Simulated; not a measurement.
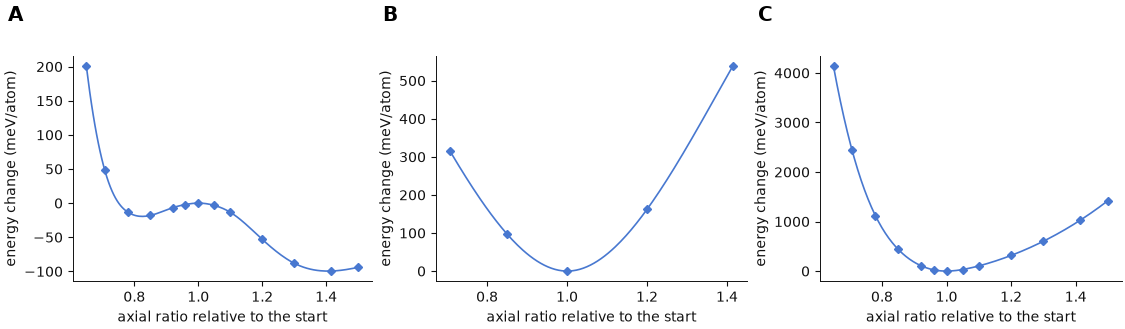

Each panel shows the energy change against relative axial ratio for one of these solids: Al, Im-3m (No. 229), 16.1 Å³/atom, path tetragonal; HfN, F-43m (No. 216), 14.4 Å³/atom, path tetragonal; TaN, Fm-3m (No. 225), 10.3 Å³/atom, path tetragonal.

Calculation: deformation of a crystal at fixed volume, lengths along the axis scaled against those across it, fractional coordinates fixed, by plane-wave density functional theory with PAW datasets, free energies less that of the undisturbed cell, pressure positive in compression; scalar-relativistic. Level: PBEsol, no spin polarisation.

Q: Match the panels to the solids.

A: A is Al (energy change from −100 meV/atom to 200 meV/atom); B is HfN (energy change from 0 meV/atom to 537 meV/atom); C is TaN (energy change from 0 meV/atom to 4132 meV/atom).

For Al, limits of the calculation: reference crystal is not relaxed.

For HfN, limits of the calculation: no spin polarisation, a magnetic state may lie lower.

For TaN, limits of the calculation: atoms far too close at some points of the scan; reference crystal is not relaxed.

Time and hardware: 31 of the runs behind this (PBEsol single point) took 2.9 s to 1.9 min of wall time each (median 20 s), on one thread of Intel Xeon at 2.5 GHz (Skylake/Cascade Lake) or Intel Xeon at 2.7 GHz. The hosts were shared with other jobs. The program was a development build.
